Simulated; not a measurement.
LiC$_{32}$ (cell with a defect)

Input file:

```
crystal:
  lattice:
    - [5.6709571532, 0.0, -3.4026574365]
    - [-2.8677434801, -4.9298468452, -3.3594911937]
    - [-2.8677434801, 4.9298468452, -3.3594911937]
  atoms:
    - { symbol: C, position: [0.4166287368, 0.0416286019, 0.5416286019] }
    - { symbol: C, position: [0.6666287368, 0.7916286019, 0.5416286019] }
    - { symbol: C, position: [0.9166287368, 0.5416286019, 0.5416286019] }
    - { symbol: C, position: [0.4166287368, 0.2916286019, 0.2916286019] }
    - { symbol: C, position: [0.1666287368, 0.2916286019, 0.5416286019] }
    - { symbol: C, position: [0.6666287368, 0.0416286019, 0.2916286019] }
    - { symbol: C, position: [0.9166287368, 0.7916286019, 0.2916286019] }
    - { symbol: C, position: [0.4166287368, 0.5416286019, 0.0416286019] }
    - { symbol: C, position: [0.1666287368, 0.5416286019, 0.2916286019] }
    - { symbol: C, position: [0.6666287368, 0.2916286019, 0.0416286019] }
    - { symbol: C, position: [0.9166287368, 0.0416286019, 0.0416286019] }
    - { symbol: C, position: [0.4166287368, 0.7916286019, 0.7916286019] }
    - { symbol: C, position: [0.1666287368, 0.7916286019, 0.0416286019] }
    - { symbol: C, position: [0.6666287368, 0.5416286019, 0.7916286019] }
    - { symbol: C, position: [0.9166287368, 0.2916286019, 0.7916286019] }
    - { symbol: C, position: [0.1666287368, 0.0416286019, 0.7916286019] }
    - { symbol: C, position: [0.5833712632, 0.9583713981, 0.4583713981] }
    - { symbol: C, position: [0.8333712632, 0.7083713981, 0.4583713981] }
    - { symbol: C, position: [0.0833712632, 0.4583713981, 0.4583713981] }
    - { symbol: C, position: [0.5833712632, 0.2083713981, 0.2083713981] }
    - { symbol: C, position: [0.3333712632, 0.2083713981, 0.4583713981] }
    - { symbol: C, position: [0.8333712632, 0.9583713981, 0.2083713981] }
    - { symbol: C, position: [0.0833712632, 0.7083713981, 0.2083713981] }
    - { symbol: C, position: [0.5833712632, 0.4583713981, 0.9583713981] }
    - { symbol: C, position: [0.3333712632, 0.4583713981, 0.2083713981] }
    - { symbol: C, position: [0.8333712632, 0.2083713981, 0.9583713981] }
    - { symbol: C, position: [0.0833712632, 0.9583713981, 0.9583713981] }
    - { symbol: C, position: [0.5833712632, 0.7083713981, 0.7083713981] }
    - { symbol: C, position: [0.3333712632, 0.7083713981, 0.9583713981] }
    - { symbol: C, position: [0.8333712632, 0.4583713981, 0.7083713981] }
    - { symbol: C, position: [0.0833712632, 0.2083713981, 0.7083713981] }
    - { symbol: C, position: [0.3333712632, 0.9583713981, 0.7083713981] }
    - { symbol: Li, position: [0.9029066943, 0.7446638636, 0.7983729954], spin: 1.0 }
basis:
  ecutwfc: 420
  xc_grid: 2
kpoints:
  mp_grid: { grid: [2, 2, 2], shift: [0.5, 0.5, 0.5] }
hamiltonian:
  xc: pbe
  dispersion: d3bj
scf:
  occupations: { method: gaussian, width: 0.02 }
output:
  forces: true
  stress: false
  eigenvalues: true
  populations: true
  write_density: true
  write_potential: true
  elf: true
  volumetric_format: npy
magnetization:
  spin_polarized: true
relax:
  adjacent_minimum: "off"
  f_tol: 0.02
  max_steps: 60
```

Run with:

```sh
dft run input.yaml --threads 4 --pin off --max-ram 10240MiB --backend cpu --events-out ev --progress --plain --runs-dir out
```

The fields are those of the run's last geometry, not of the input's.

Spin-polarised.

These are results of DFT PBE+D3(BJ), scalar-relativistic, plane waves, PAW, not measurements.

In a PAW calculation such maps are meaningful between the atoms, not at the nuclei.

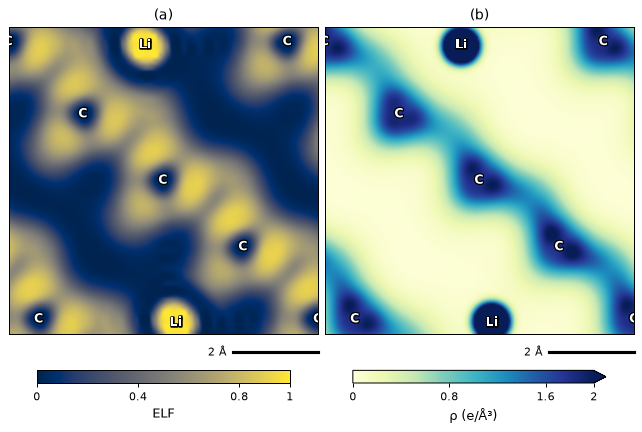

Figure 1. (a) ELF; (b) valence pseudo-density on the (100) plane of the calculation cell.

Q: Read the bonding off the picture.

A:
- Atoms in the plane: C and Li.
- Atoms just off the plane (C, 0.5 Å away) can leave unmarked features too.
- Li–C (2.20 Å): ρ at the midpoint is about 0.27 e/Å³; the ELF peaks at about 0.65 in the valence shell of C, 0.7 Å from its nucleus, and is about 0.40 at the midpoint.
- Between the atoms the lowest density in this plane is 0.02 e/Å³.
- The features right at Li lie inside the PAW spheres, where the map follows smoothed inner orbitals and isn't to be read closely.

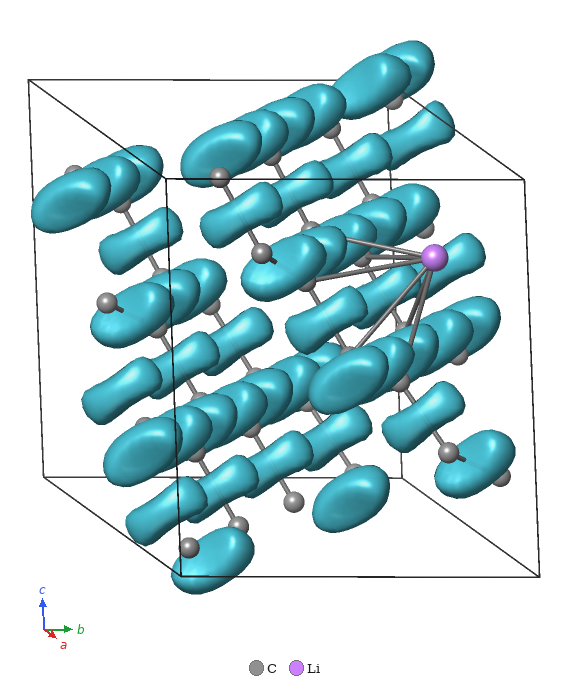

Figure 2. Isosurface of the electron localisation function at 0.75 (cyan), seen slightly off an axis. Core shells and regions of very low density are left out. Sticks mark near contacts.

Q: Describe the localisation domains.

A: The surface consists of 48 regions between bonded C–C atoms, counted in one cell of 33 atoms. Any copies at cell faces, edges or corners count once.


C–C (1.41 Å): the ELF peaks at about 0.95 between the atoms. Li–C (2.01 Å): the ELF peaks at about 0.70 in the valence shell of C, 0.8 Å from its nucleus, and is about 0.55 at the midpoint.

Q: Does the calculation make it a metal, or give it a gap?

A: It has no gap at the Fermi level at this level of theory.

Run time: the PBE+D3(BJ) relaxation behind this (33 atoms in its input) took 2.4 min of wall time on 4 threads of Arm Neoverse V1, with a peak memory of 0.87 GiB. The host was shared with other jobs. The program was a development build.
